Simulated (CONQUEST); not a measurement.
**Ir: 7 runs along one coordinate**

System: Ir (Fm-3m, 2 atoms in the cell).
Method: Kohn-Sham DFT of a periodic cell, PBE, PseudoDojo NC PBE, no spin polarisation (CONQUEST 1.3).

The 7 runs differ only in the geometry, by an even scaling of the cell at fixed fractional positions. The structure derives from an entry of the Crystallography Open Database.

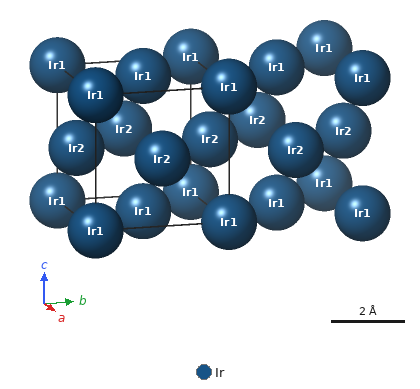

Figure 1. The structure of run 4 (spheres-only view of the cell 2 times as large as that of the calculation, set on its symmetry axes, repeated 1 × 2 × 1, seen slightly off an axis; atoms are numbered from 1 in the order of the input).

## Input of run 4
```
IO.Title Ir
IO.Coordinates coords.dat
IO.FractionalAtomicCoords T
IO.Iprint 2
IO.Iprint_init 1
General.NumberOfSpecies 1
General.PseudopotentialType hamann
AtomMove.TypeOfRun static
AtomMove.FullStress T
Grid.PointsAlongX 32
Grid.PointsAlongY 32
Grid.PointsAlongZ 36
DM.SolutionMethod diagon
Diag.MPMesh T
Diag.GammaCentred T
Diag.MPMeshX 10
Diag.MPMeshY 10
Diag.MPMeshZ 7
Diag.kT 0.00183747
minE.SCTolerance 1e-6
SC.MaxIters 100
IO.AtomChargeOutput T
%block ChemicalSpeciesLabel
1 192.220 Ir
%endblock
```

Command:
```bash
OMP_NUM_THREADS=1 Conquest
```

Lattice vectors (Å) and fractional positions of run 4:
```
   2.709068    0.000000    0.000000
   0.000000    2.709068    0.000000
   0.000000    0.000000    3.831200
Ir  0.000000  0.000000  0.000000
Ir  0.500000  0.500000  0.500000
```

Run 6 has the same physical settings and fractional positions; its lattice vectors (Å) are:
```
   2.744717    0.000000    0.000000
   0.000000    2.744717    0.000000
   0.000000    0.000000    3.881616
```

## Results, with one run withheld

```tsv
run	volume per atom (Å³)	free energy per atom, from the lowest run given (meV)	pressure (GPa)
1	13.215	212.34	50.93
2	13.496	133.66	38.87
3	13.778	75.29	27.87
4	14.059	34.73	18.44
5	14.340	9.88	10.24
6	14.621	?	?
7	14.902	0.00	−4.07
```

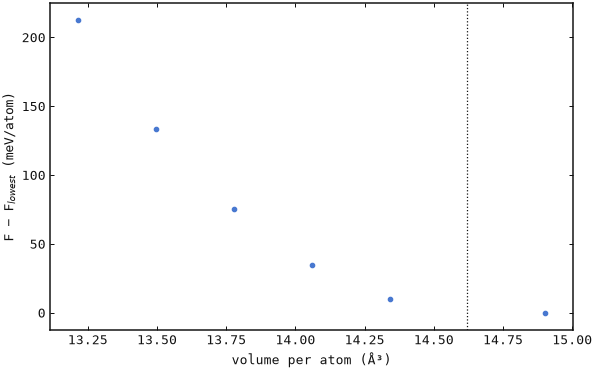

Figure 2. Free energy per atom of the runs given; the dotted line marks run 6.

Estimate the energy of run 6 from the others.

A cubic polynomial in V^(−2/3) (the Birch–Murnaghan form), fitted to the 6 runs given, misses them by at most 0.08 meV per atom. With x = V^(−2/3) − 0.17259 Å⁻², it reads F = 48.892 + 16705 x + 1.4107e+06 x² + 6.6924e+06 x³ (meV per atom). At run 6 it gives −1.12 meV per atom, and the run itself gives −1.46. The slope of the fit gives a pressure −dF/dV of 2.68 GPa there, and the run prints 2.76 GPa. The two needn't agree exactly: the fit is approximate, and the printed stress is taken on a finite basis. The fit has its minimum at 14.733 Å³ per atom, where V d²F/dV² gives 344 GPa: the bulk modulus at this level, since symmetry fixes the shape and the positions.

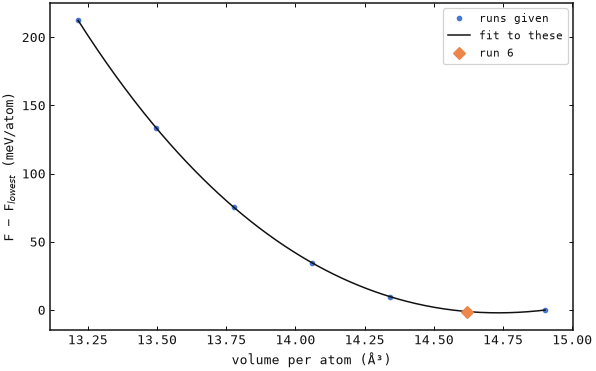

Figure 3. The fit and the withheld run.

## Some lines of the output (run 6)
```
[...]
      Using Fermi-Dirac smearing
          Free Energy (E-TS)               :      -230.298027850886569 Ha
          DFT Total Energy                 :      -230.289018356075474 Ha
          Free Energy (E-TS)               :      -230.293588166672578 Ha
          DFT Total Energy                 :      -230.292892985278229 Ha
          Free Energy (E-TS)               :      -230.293585396673137 Ha
          DFT Total Energy                 :      -230.292912073829086 Ha
          Free Energy (E-TS)               :      -230.293589135709396 Ha
          DFT Total Energy                 :      -230.292912921342150 Ha
          Free Energy (E-TS)               :      -230.293589511723184 Ha
          DFT Total Energy                 :      -230.292913453651153 Ha
      | Free Energy as E-TS      =      -230.293589511723184 Ha
      |* DFT total energy        =      -230.292913453651153 Ha
    force: Average pressure:      2.75950980 GPa
```

Notes: Spin–orbit coupling is left out, which matters for Ir. With a small basis of atomic orbitals these values can differ much from converged plane-wave results.

Timing: 7 timed runs behind this (PBE equation of state) took 2.1 to 2.4 min of wall time each (median 2.4 min), on one thread of Intel Xeon Platinum 8259CL (Skylake/Cascade Lake). The hosts were shared, so the times are rough.
